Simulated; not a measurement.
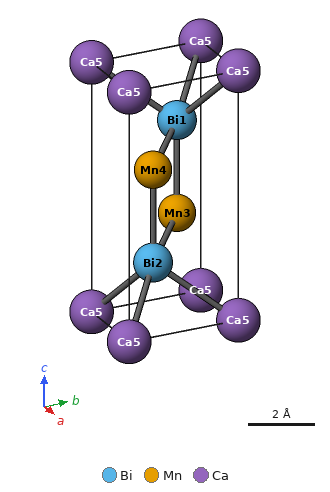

Fig. 1: The input geometry of run A (ball-and-stick view of the cell of the calculation, seen slightly off an axis; atoms are numbered from 1 in the order of the input). An atom can appear more than once, as a periodic image. Near neighbours in the periodic cell (some may lie outside the picture): Bi has 3 Ca at 3.29 Å and 4 Mn at 2.86 to 2.87 Å; Mn has 4 Bi at 2.86 to 2.87 Å; Ca has 6 Bi at 3.29 Å.

# Mending a single-point calculation on CaMn2Bi2

System: CaMn2Bi2 (P-3m1, 5 atoms in the cell).
Method of run A: DFT, PBEsol, plane waves, PAW.

The structure derives from a Materials Project entry. Text and figures count atoms from 1; the logs count them from 0 in places.

### Input, run A
```yaml
crystal:
  lattice:
    - [4.6263818529, 0.0, 0.0]
    - [-2.3131909265, 4.0065642123, 0.0]
    - [0.0, 0.0, 7.728792]
  atoms:
    - { symbol: BIx, position: [0.3333333333, 0.6666666667, 0.751191] }
    - { symbol: Bi, position: [0.6666666667, 0.3333333333, 0.248809] }
    - { symbol: Mn, position: [0.3333333333, 0.6666666667, 0.379265] }
    - { symbol: Mn, position: [0.6666666667, 0.3333333333, 0.620735] }
    - { symbol: Ca, position: [0.0, 0.0, 0.0] }
hamiltonian:
  xc: pbesol
  pseudopotentials: { kind: paw }
kpoints:
  mp_grid: { grid: [7, 7, 4] }
scf:
  occupations: { method: fermi_dirac, width: 0.05 }
  max_iter: 80
output:
  forces: true
  stress: true
  eigenvalues: true
```

Launched with:
```bash
dft run input.yaml --threads 2 --pin off --max-ram 5632MiB --backend cpu --events-out ev --progress --plain --runs-dir out
```

Hardware: 2 threads of Arm Neoverse V2, 24 GiB of memory available, shared host.

### Output (run A)
```
Error: YAML parse error: error: line 7 column 17: `BIx` is not an element symbol (H … Og, case-exact)
 --> <input>:7:17
  |
5 |     - [0.0, 0.0, 7.728792]
6 |   atoms:
7 |     - { symbol: BIx, position: [0.3333333333, 0.6666666667, 0.751191] }
  |                 ^ `BIx` is not an element symbol (H … Og, case-exact)
8 |     - { symbol: Bi, position: [0.6666666667, 0.3333333333, 0.248809] }
9 |     - { symbol: Mn, position: [0.3333333333, 0.6666666667, 0.379265] }
  |
```

### Diagnose this run and give a change of the input that cures it.

A setting was made wrong on purpose: an unknown element (`crystal.atoms[0].symbol`). The program refused the input: “YAML parse error: error: line 7 column 17: `BIx` is not an element symbol (H … Og, case-exact) --> <input>:7:17 | 5 | - [0.0, 0.0, 7.728792] 6 | atoms: 7 | - { symbol: BIx, position: [0.3333333333, 0.6666666667, 0.751191] } | ^ `BIx` is not an element symbol (H … Og, case-exact) 8 | - { symbol: Bi, position: …”

A run of the same system that converges differs from this input as follows (lines with − go, lines with + come):
```diff
-    - { symbol: BIx, position: [0.3333333333, 0.6666666667, 0.751191] }
+    - { symbol: Bi, position: [0.3333333333, 0.6666666667, 0.751191] }
-  max_iter: 80
```

### Output, shortened to warnings, some set-up lines, iterations and results (run B)
```
Basis set: ecut = 420 eV, 2791 PW (Γ), exchange–correlation on 64×64×108 points (8 copies of the dense FFT grid, shifted against one another)
Symmetry: 12 space group operations
k-points: 28 of 196
Initial density: superposition of atomic densities (neutral atoms: chi_scale 0, normalization atom), corrected by the library's trained network
[...]
SCF iter   1: F=—  HF=-34011.318286 eV  |F-HF|=—  |Δ(HF+E_count)|=         —  Δρ=1.01e-2  dr2=1.20e-1  ethr=1.77e-3  ⟨swp⟩=8.9  Hψ=5143  notcnv=0
SCF iter   2: F=—  HF=-34011.316637 eV  |F-HF|=—  |Δ(HF+E_count)|=   1.65e-3  Δρ=1.06e-2  dr2=6.58e-2  ethr=1.72e-4  ⟨swp⟩=3.3  Hψ=2894  notcnv=0
SCF iter   3: F=—  HF=-34011.301733 eV  |F-HF|=—  |Δ(HF+E_count)|=   1.49e-2  Δρ=2.31e-3  dr2=1.16e-2  ethr=9.40e-5  ⟨swp⟩=2.0  Hψ=1628  notcnv=0
SCF iter   4: F=—  HF=-34011.300976 eV  |F-HF|=—  |Δ(HF+E_count)|=   7.57e-4  Δρ=1.56e-3  dr2=4.39e-3  ethr=1.66e-5  ⟨swp⟩=2.1  Hψ=1575  notcnv=0
SCF iter   5: F=—  HF=-34011.300651 eV  |F-HF|=—  |Δ(HF+E_count)|=   3.25e-4  Δρ=4.92e-4  dr2=1.91e-4  ethr=6.27e-6  ⟨swp⟩=2.0  Hψ=1355  notcnv=0
SCF iter   6: F=—  HF=-34011.300642 eV  |F-HF|=—  |Δ(HF+E_count)|=   9.34e-6  Δρ=9.21e-5  dr2=7.63e-6  ethr=2.73e-7  ⟨swp⟩=2.2  Hψ=1806  notcnv=0
SCF iter   7: F=—  HF=-34011.300666 eV  |F-HF|=—  |Δ(HF+E_count)|=   2.45e-5  Δρ=3.40e-5  dr2=1.49e-6  ethr=1.09e-8  ⟨swp⟩=2.0  Hψ=1560  notcnv=0
SCF iter   8: F=—  HF=-34011.300666 eV  |F-HF|=—  |Δ(HF+E_count)|=   1.28e-8  Δρ=1.18e-5  dr2=2.31e-7  ethr=2.12e-9  ⟨swp⟩=2.8  Hψ=1921  notcnv=0
SCF iter   9: F=-34011.300666 eV  HF=-34011.300666 eV  |F-HF|=9.24e-10  |Δ(HF+E_count)|=   9.07e-9  Δρ=1.40e-6  dr2=2.39e-9  ethr=1.43e-10  ⟨swp⟩=6.1  Hψ=4893  notcnv=0
SCF 1 converged in 9 iterations: F = -34011.300666 eV  dr2 = 2.39e-9
SCF converged after 9 iterations
Free energy (F): -34011.300666 eV
Harris-Foulkes:  -34011.300666 eV  (|F-HF|=9.24e-10)
Internal energy: -34011.173321 eV  (E = F + TS)
E sigma→0 (E₀):  -34011.236994 eV
Entropy (-TS):   -0.127345 eV (-25.469 meV/atom)
Fermi energy:    8.633367 eV
--- Per-component energies (eV) ---
  E_band       = -1014.724341
  E_kinetic    = 1487.335772
  E_local      = -9393.629563  (includes V_loc(G=0)·N_el)
  E_nonlocal   = 1681.255961
  E_hartree    = 3597.784290
  E_xc         = -651.586751
  E_vxc        = -735.447033  (∫ρ·V_xc dr)
  E_paw        = -24405.350352  (= ΣΔE_a)
  E_vpaw       = -1249.811541  (= ΣTr[D̂ρ^β])
  E_aug_tail   = -0.000970  (compensation charges beyond the density's cutoff)
  E_ewald      = -6327.619307
  E_core_change = 0.637599  (= ΣΔE_core)
  E_smearing   = -0.127345  (= −TS)
  E_closure    = -0.000000  (closes the sum)
  Σ components = -34011.300666   (vs F -34011.300666, Δ=0.00e0)
--- Forces (eV/Å), atoms counted from 1 ---
  atom   1  Bi    -0.00000000     0.00000000    -1.71127648
  atom   2  Bi     0.00000000     0.00000000     1.71127648
  atom   3  Mn    -0.00000000     0.00000000     0.86267224
  atom   4  Mn     0.00000000     0.00000000    -0.86267224
  atom   5  Ca     0.00000000     0.00000000     0.00000000
  max |Σ_I F_I| component: 1.16e-17 eV/Å
--- Stress (GPa, compression-positive) ---
      -11.288800       0.000000      -0.000000
        0.000000     -11.288800       0.000000
       -0.000000       0.000000     -12.407862
  P = ⅓ Tr σ = -11.6618 GPa (-116.618 kbar)
```

### The two runs side by side

| quantity | run A | run B |
| --- | --- | --- |
| outcome | refused | converged |
| free energy per atom (eV) | – | −6802.2601 |
| gap on the mesh (eV) | – | 0.00 |
| pressure (GPa) | – | −11.66 |
| volume per atom (Å³) | – | 28.65 |
| largest force (eV/Å) | – | 1.711 |
| SCF iterations | – | 9 |
| irreducible k-points | – | 28 |
| plane waves at Γ | – | 2791 |

Notes on run B: The run has no spin polarisation, so a magnetic state may lie lower. Spin–orbit coupling is left out, which matters for Bi. The cell is under a tension of 11.7 GPa at this level, so it is not at its volume of zero pressure.
